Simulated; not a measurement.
```
Cd Se
1.0
     6.19683    0.00000    0.00000
     0.00000    0.00000   -6.19683
     0.00000    6.19683    0.00000
Cd Se
4 4
Cartesian
  3.0984 0.0000 -3.0984
  0.0000 3.0984 -3.0984
  0.0000 0.0000 0.0000
  3.0984 3.0984 0.0000
  4.6476 1.5492 -4.6476
  1.5492 4.6476 -4.6476
  1.5492 1.5492 -1.5492
  4.6476 4.6476 -1.5492
```

Space group F-43m; a cell that goes back to a database of computed crystals (as listed there, or changed since), not necessarily the ambient phase.

Theory: DFT PBE, spin-orbit coupling, plane waves, PAW.

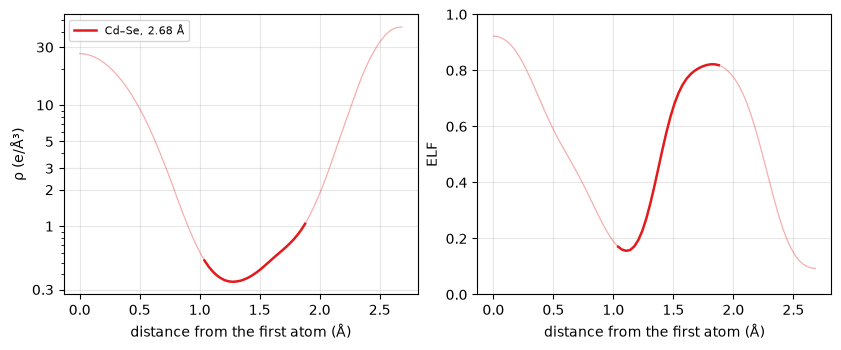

CdSe. Valence pseudo-density and electron localisation function along straight lines between neighbouring atoms. Thin, pale parts lie inside the atomic spheres.

In a PAW calculation such maps are meaningful between the atoms, not at the nuclei.

Question: What can be read from the curves?

Answer: Cd–Se (2.68 Å): ρ at the midpoint is about 0.36 e/Å³; the ELF is about 0.40 at the midpoint and 0.15 at its lowest between the atoms.

Run time: the PBE single point with spin-orbit coupling behind this (2 atoms in its input) took 55 s on one thread of Arm Neoverse V2, with a peak memory of 0.56 GiB. The host was shared with other jobs. The program was a development build.
